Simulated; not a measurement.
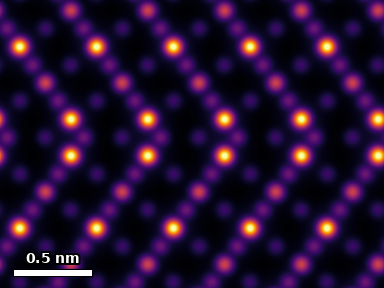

Dark-field STEM-like image of ZrVF$_{6}$ (Fm-3m, No. 225) along [110]. The image is simulated as a sum over atoms of Z^1.8, blurred by a 0.77 Å probe (no channelling). The probe carries 15 % of its weight in a tail 2.5 times as wide. The display is stretched by a gamma of 0.65; percentages refer to the linear signal.

One planar defect was built into the perfect crystal by geometry alone, without relaxation. Host structure: coordinates from a relaxation (final pressure about -1 GPa) with the program, DFT, PAW plane waves, pbe.

Where does the periodic pattern break, and how?

A twin boundary runs horizontally about 9 Å below the top edge. The part above it is the mirror image of the part below, so slanted rows of columns change direction there; the row on the boundary belongs to both.

The run behind this (8 atoms in its input) needed 45 s (wall time) on 2 threads of AMD EPYC 7R43 (Zen 3), with a peak memory of 0.57 GiB. The host was shared, so the time is rough. The program was a development build.
